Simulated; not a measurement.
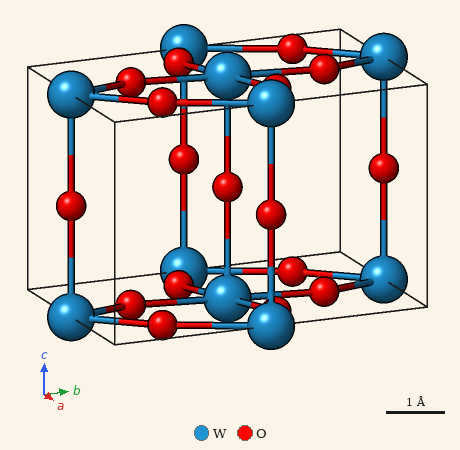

Starting structure of a crystal of WO₃ (set up in P6/mmm). Style: ball-and-stick. Shown: the cell of the calculation, slightly off an axis.

The run lets cell and atoms move.

Computed with Kohn-Sham DFT of a periodic cell, PBEsol, built-in PAW.

The input:
```yaml
crystal:
  lattice:
    - [7.298, 0.0, 0.0]
    - [-3.649, 6.3202533968, 0.0]
    - [0.0, 0.0, 3.899]
  atoms:
    - { symbol: W, position: [0.0, 0.5, 0.0] }
    - { symbol: W, position: [0.5, 0.5, 0.0] }
    - { symbol: W, position: [0.5, 0.0, 0.0] }
    - { symbol: O, position: [0.424, 0.212, 0.0] }
    - { symbol: O, position: [0.212, 0.788, 0.0] }
    - { symbol: O, position: [0.788, 0.576, 0.0] }
    - { symbol: O, position: [0.576, 0.788, 0.0] }
    - { symbol: O, position: [0.788, 0.212, 0.0] }
    - { symbol: O, position: [0.212, 0.424, 0.0] }
    - { symbol: O, position: [0.0, 0.5, 0.5] }
    - { symbol: O, position: [0.5, 0.5, 0.5] }
    - { symbol: O, position: [0.5, 0.0, 0.5] }
hamiltonian:
  xc: pbesol
  pseudopotentials: { kind: paw }
kpoints:
  mp_grid: { grid: [3, 3, 5] }
scf:
  occupations: { method: fermi_dirac, width: 0.05 }
output:
  forces: true
  stress: true
  eigenvalues: true
relax:
  f_tol: 0.01
  max_steps: 40
  cell: { stress_tol: 0.05 }
```

Run as
```bash
dft run input.yaml --threads 4 --pin off --max-ram 11264MiB --backend cpu --events-out ev --progress --plain --runs-dir out
```

### What does the optimiser find from here?

The energy falls by 23.0 meV per atom in 4 accepted moves (6 points after the start). Largest force component: 0.13 eV/Å at the start, 0.00016 eV/Å at the end. The pressure goes from −1.42 to 0.00 GPa. At 2 points the geometry stayed and the basis and grid were re-selected for the new cell (energy shift of 0.3 meV per atom at most each time). The largest moves relative to the cell, 0.033 Å, are those of O atoms. W stays in place. The volume changes by −0.1 %, with a = b 7.298 → 7.389 Å (+1.3 %), c 3.899 → 3.800 Å (−2.5 %). Among the contacts that change: O–W 1.949 → 1.900 Å, O–W 1.887 → 1.902 Å. The space group stays P6/mmm (No. 191).

After the run, drawn alike:

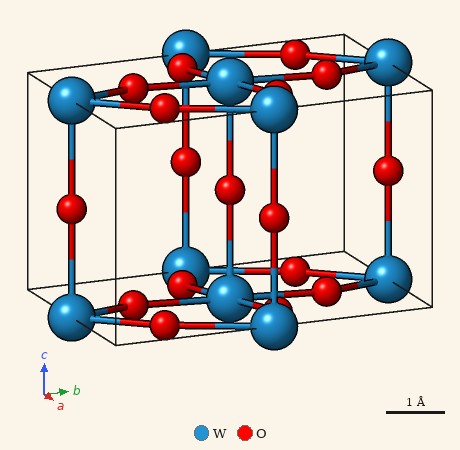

Cost: a run of the PBEsol cell relaxation behind this (12 atoms in its input) needed 14 s (wall time) on 4 threads of Arm Neoverse V2, with a peak memory of 0.58 GiB. The host was shared, so the time is rough. The program was a development build.
